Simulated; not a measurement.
**Single-point calculation, with input and output: ZrO₂**

- system: ZrO₂ (P4₂/nmc, 6 atoms in the cell)
- method: DFT, PBE, plane waves, PAW, Ueff = 4 eV on O f

The structure derives from an entry of the Crystallography Open Database.

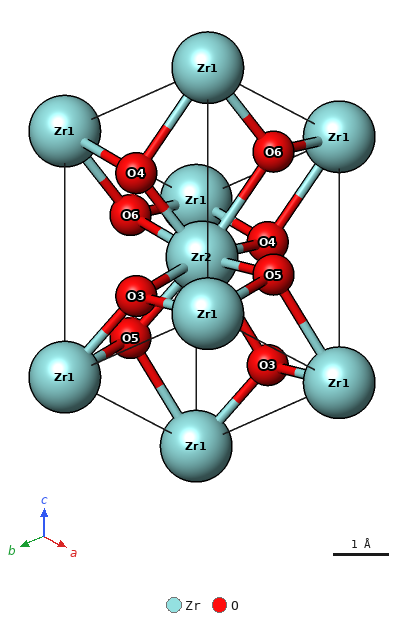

Fig. 1: The input geometry (ball-and-stick view of the cell of the calculation, seen at an oblique angle; atoms are numbered from 1 in the order of the input). An atom can appear more than once, as a periodic image. Near neighbours in the periodic cell (some may lie outside the picture): Zr has 8 O at 2.08 to 2.37 Å; O has 4 Zr at 2.08 to 2.37 Å.

**Input file**
```yaml
crystal:
  lattice:
    - [3.590767769369, -4.264142333593e-35, 0.0]
    - [-4.264142333593e-35, 3.590767769369, 0.0]
    - [0.0, 0.0, 5.19238471785]
  atoms:
    - { symbol: Zr, position: [8.891146211967e-37, -4.707077406336e-37, 0.0] }
    - { symbol: Zr, position: [0.5, 0.5, 0.5] }
    - { symbol: O, position: [-1.830530102464e-36, 0.5, 0.2006086328603] }
    - { symbol: O, position: [6.799111809151e-37, 0.5, 0.7006086328603] }
    - { symbol: O, position: [0.5, 3.661060204928e-37, 0.2993913671397] }
    - { symbol: O, position: [0.5, -5.23008600704e-38, 0.7993913671397] }
basis:
  ecutwfc: 420
  ecutrho_ratio: 4
kpoints:
  mp_grid: { grid: [6, 6, 6] }
hamiltonian:
  xc: pbe
  hubbard: { sites: [{ species: O, l: f, u_eff: 4.0 }] }
scf:
  occupations: { method: gaussian, width: 0.05 }
  max_iter: 60
output:
  forces: true
  stress: true
```

Machine: 4 threads of Arm Neoverse V1, 24 GiB of memory available, shared host.

Launched with:
```bash
dft run input.yaml --threads 4 --pin off --max-ram 8192MiB --backend cpu --events-out ev --progress --plain --runs-dir out
```

**What the program printed**
```
Error: inconsistent input (hamiltonian.hubbard.sites[].l, hamiltonian.hubbard.sites[].shell): the file of O doesn't list 4f, and it can't be added: PBE doesn't bind the shell 4f of the free atom, whose level lies at +1.15 eV. Type an atom or ion with it (hamiltonian.pseudopotentials.projection_atoms), take another file or name another shell
```

**What the run reported**

- outcome: refused by the program
- space group (tolerance 0.01 Å): P4₂/nmc (137)

A setting was made wrong on purpose: a U on a shell that isn't there (`hamiltonian.hubbard`). The program refused the input: “inconsistent input (hamiltonian.hubbard.sites[].l, hamiltonian.hubbard.sites[].shell): the file of O doesn't list 4f, and it can't be added: PBE doesn't bind the shell 4f of the free atom, whose level lies at +1.15 eV …”

Time and hardware: the run behind this (6 atoms in its input) lasted 0.09 s of wall time on 4 threads of Arm Neoverse V1. The machine was shared, and the program was a development build.
